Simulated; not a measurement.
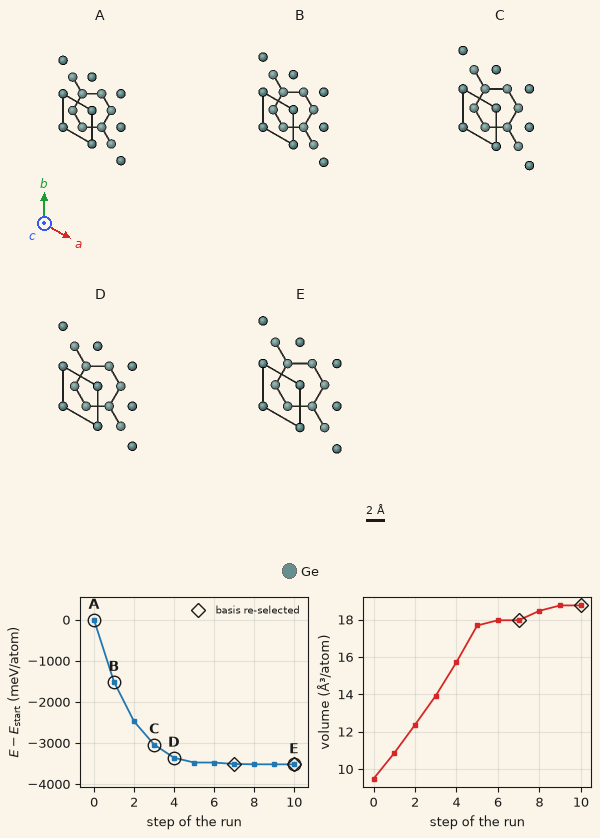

Frames of a relaxation of crystalline Ge (a generated structure, set up in P6/mmm) (coarse preliminary run), marked on the history of the run. A ball-and-stick model of the cell of the calculation, repeated 2 × 2 × 1 with one cell outlined, seen along the c axis.

Case: Ti → Ge on all its sites, cell and atoms relaxed.

All numbers below come from DFT r2SCAN, scalar-relativistic, plane waves, PAW.

The input:
```yaml
crystal:
  lattice:
    - [3.7591112394, 0.0, 0.0]
    - [-1.8795556197, 3.255485829, 0.0]
    - [0.0, 0.0, 2.3243861302]
  atoms:
    - { symbol: Ge, position: [0.0, 0.0, 0.0] }
    - { symbol: Ge, position: [0.3333333333, 0.6666666667, 0.5] }
    - { symbol: Ge, position: [0.6666666667, 0.3333333333, 0.5] }
basis:
  ecutwfc: 500
kpoints:
  mp_grid: { grid: [6, 6, 8] }
hamiltonian:
  xc: r2scan
scf:
  occupations: { method: gaussian, width: 0.1 }
output:
  forces: true
  stress: true
  eigenvalues: true
relax:
  adjacent_minimum: "off"
  f_tol: 0.05
  max_steps: 60
  cell: { stress_tol: 0.5 }
```

Command:
```bash
dft run input.yaml --threads 1 --pin off --max-ram 2560MiB --backend cpu --events-out ev --progress --plain --runs-dir out
```

Q: What happens along the run?

A: The energy falls by 3518 meV per atom in 8 accepted moves (10 points after the start). All forces vanish by symmetry, so only the cell relaxes. The pressure goes from 226.46 to −0.01 GPa. At 2 points the geometry stayed and the basis and grid were re-selected for the new cell (energy shift of 34.9 meV per atom at most each time). No atom moves by more than 0.005 Å relative to the cell. The drawn cell changes as follows: a = b 3.759 → 4.796 Å (+27.6 %), c 2.324 → 2.826 Å (+21.6 %); the volume changes by +97.9 %. Near-neighbour distances that change, for instance: Ge2–Ge3 2.170 → 2.769 Å, Ge1–Ge1 2.324 → 2.826 Å. The space group stays P6/mmm (No. 191). Cost: 26 s on 1 thread of Intel(R) Xeon(R) 6975P-C (Granite Rapids), with other jobs on the host, peak memory 0.55 GiB. Energy changes below include the shifts from bases selected anew. From step 0 to 1: volume +14.5 %, energy −1512 meV per atom. From step 1 to 3: volume +28.2 %, energy −1523 meV per atom. From step 3 to 4: volume +12.9 %, energy −323 meV per atom. From step 4 to 10: volume +19.3 %, energy −160 meV per atom.
